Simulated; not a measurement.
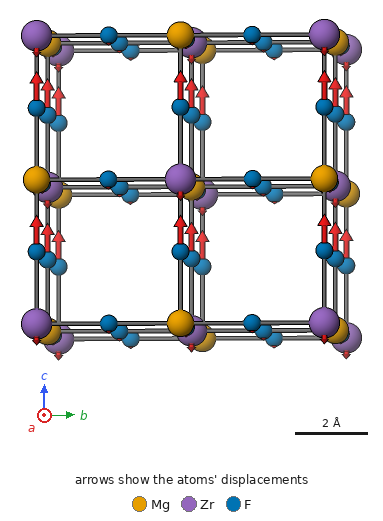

Normal modes of solid MgZrF₆, space group Fm-3m (No. 225), at the zone centre. The optical levels lie at 32 (×3), 138 (×3), 203 (×3), 250 (×3), 345 (×3), 468 (×2), 502 (×3), 630 cm⁻¹. One mode is drawn. The red arrows give the relative displacements of the atoms. The picture is a ball-and-stick view of the conventional cell (4 times the calculation's cell), seen from a free direction. Lengths and directions refer to the drawn axes.

The calculation used DFT PBE, scalar-relativistic, plane waves, PAW. Settings: plane-wave cutoff 420 eV; k-point mesh 6 × 6 × 6; occupations gaussian; smearing width 0.05 eV; no spin polarisation.

Frequencies are those without the non-analytic (LO–TO) term.

Question: Which of these frequencies is the drawn mode's?

Answer: The level at 502 cm⁻¹. This is the T₁u mode (triply degenerate; one member of the set is drawn), optical level 7 of 8, counted from below, infrared-active by symmetry. All motion is along c; of the bonds it mainly stretches F–Zr, some lengthening while others shorten; the kinetic energy is shared as F 82 %, Zr 18 %.

Run time: the PBE phonon run behind this needed 75 s of wall time on 2 threads of Arm Neoverse N1, with a peak memory of 0.57 GiB. Launch command: `dft run input.yaml --threads 2 --pin off --max-ram 5120MiB --backend cpu --events-out ev --progress --plain --runs-dir out`. The host was shared, and the program was a development build.
